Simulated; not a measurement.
A series of calculations on B₂₄P₂₄H

### Relaxation

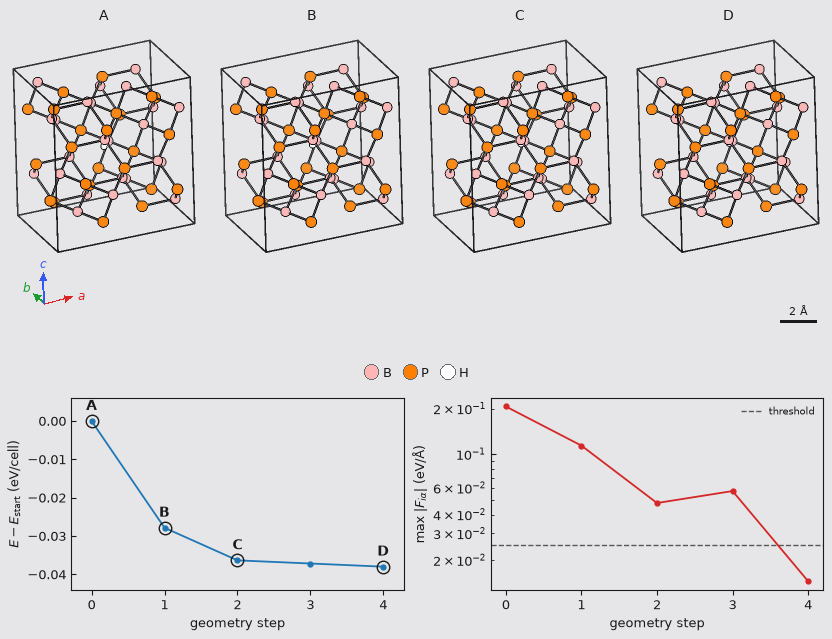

Frames of a relaxation of a defect cell of composition B$_{24}$P$_{24}$H, marked on the history of the run. Style: ball-and-stick. Shown: the cell of the calculation (origin shifted), slightly off an axis.

Case: H interstitial, charge +0, atoms relaxed at the host's cell.

Level of theory: DFT PBE, scalar-relativistic, plane waves, PAW. Settings: plane-wave cutoff 420 eV; k-point mesh 2 × 2 × 2; occupations gaussian; smearing width 0.01 eV; mesh shifted by (0.5, 0.5, 0.5); collinear spin; atoms relaxed in a fixed cell; force threshold 0.025 eV/Å; at most 45 steps.

> Describe the path.

The atom that moves furthest is the H atom (0.24 Å along [1 1 1]). Largest moves by element: H 0.24 Å, B 0.01 Å, P 0.01 Å. The cell doesn't change. Among the contacts that change: B–P 1.964 → 1.980 Å, B–P 1.986 → 1.992 Å. After 4 geometry steps the energy has fallen by 38.0 meV per cell of the calculation. The largest force component goes from 0.21 to 0.015 eV/Å. From step 0 to 1: the H atom moves most (0.12 Å), energy −27.8 meV per cell of the calculation. From step 1 to 2: the H atom moves most (0.08 Å), energy −8.5 meV per cell of the calculation. From step 2 to 4: the H atom moves most (0.04 Å), energy −1.6 meV per cell of the calculation.

Limits of the set-up: the periodic images lie only 8.3 Å apart, so the values are limited by the cell's size.

### Relaxation

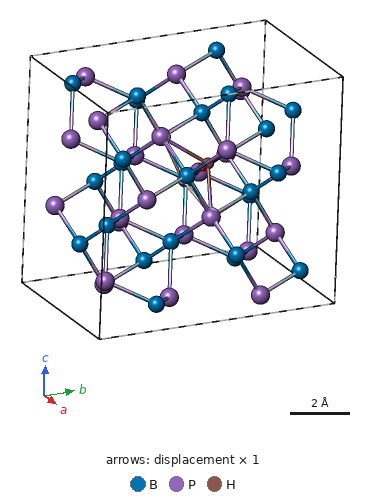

A relaxation of a defect cell of composition B$_{24}$P$_{24}$H (cell charge +1). The starting structure is drawn faded, the final one solid; red arrows show the displacements, at their true length.

A ball-and-stick model of the cell of the calculation (origin shifted), seen slightly off an axis.

Case: H interstitial, charge +1, atoms relaxed at the host's cell.

Method: DFT PBE, scalar-relativistic, plane waves, PAW. (plane-wave cutoff 420 eV; k-point mesh 2 × 2 × 2; occupations gaussian; smearing width 0.01 eV; mesh shifted by (0.5, 0.5, 0.5); no spin polarisation; atoms relaxed in a fixed cell; force threshold 0.025 eV/Å; at most 45 steps)

### Which element moves most?

Hydrogen: up to 1.26 Å, against 0.06 Å for phosphorus.

### Describe the change and its energy.

The atom that moves furthest is the H atom (1.26 Å along [1 1 1]). By element the largest moves are H 1.26 Å, P 0.06 Å, B 0.04 Å. The lattice vectors keep their values. Among the contacts that change: H–P 2.038 → 1.932 Å, B–P 1.969 → 1.990 Å, B–P 1.978 → 1.965 Å, B–P 1.993 → 1.981 Å. Bond angles that change, for instance: B–P–B 109.7° → 107.1°, B–P–B 109.5° → 112.1°, P–B–P 107.8° → 110.3°. The energy falls by 0.542 eV per cell of the calculation in 10 accepted moves (11 points after the start). Largest force component: 0.22 eV/Å at the start, 0.025 eV/Å at the end. 1 step only repeated the SCF at the same geometry.

Limits of the set-up: the periodic images lie only 8.3 Å apart, so the values are limited by the cell's size; the cell is charged, on a uniform background, and energies carry no finite-size correction.

### Defect

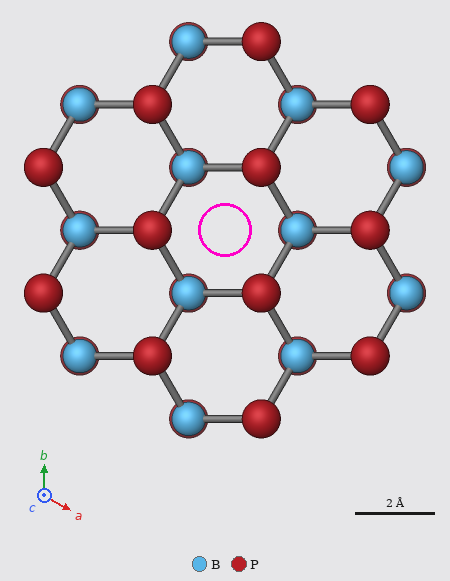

Perfect BP. Style: ball-and-stick. Shown: the atoms within 5.4 Å of one point, in a slice 3.4 Å thick across the line of sight, along the c axis.

Level of theory: DFT PBE, scalar-relativistic, plane waves, PAW. Settings: plane-wave cutoff 420 eV; k-point mesh 2 × 2 × 2; occupations gaussian; smearing width 0.01 eV; mesh shifted by (0.5, 0.5, 0.5); collinear spin. The cell is small and the k-mesh coarse, so the numbers are rough. The axes drawn are those of the host's conventional cell.

An extra hydrogen atom is put between the host's atoms (an interstitial) at the ringed place, in charge state 0. The supercell has 48 sites, and the atoms are relaxed at the host's cell.

Q: How do the neighbours respond?

A: The H atom starts with 3 B at 2.05 Å, 6 P at 2.15 to 2.41 Å around its place and ends with 3 P at 2.03 Å, 6 B at 2.17 to 2.41 Å. Of the host's atoms, a boron atom moves furthest from its site, by 0.02 Å. The H atom itself moves 0.24 Å from where it was put. The cell's net moment is 1.00 μB. Relaxing the atoms from the host's sites lowers the energy by 0.04 eV. At a tolerance of 0.02 Å the relaxed supercell has space group R3.

The relaxed defect, seen from the same direction:

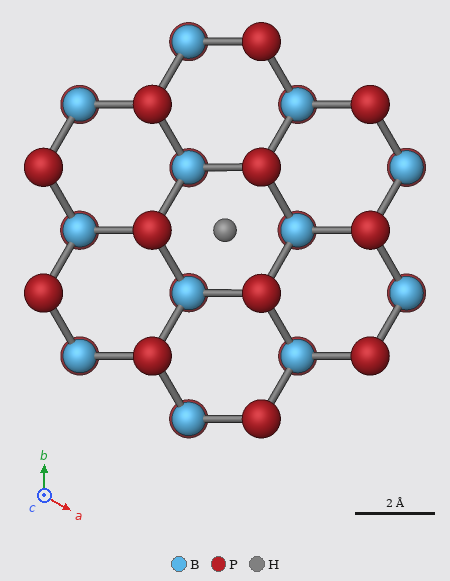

Wall time of the runs, where recorded: PBE single point (48 atoms), 6.1 s; PBE relaxation (2 runs, 49 atoms), 2 to 2.1 min each. They ran on 4 threads of Arm Neoverse V1. Launch command: `dft run input.yaml --threads 4 --pin off --max-ram 6144MiB --backend cpu --events-out ev --progress --plain --runs-dir out`. This isn't a like-for-like benchmark. The machines were shared with other jobs. The program was a development build.
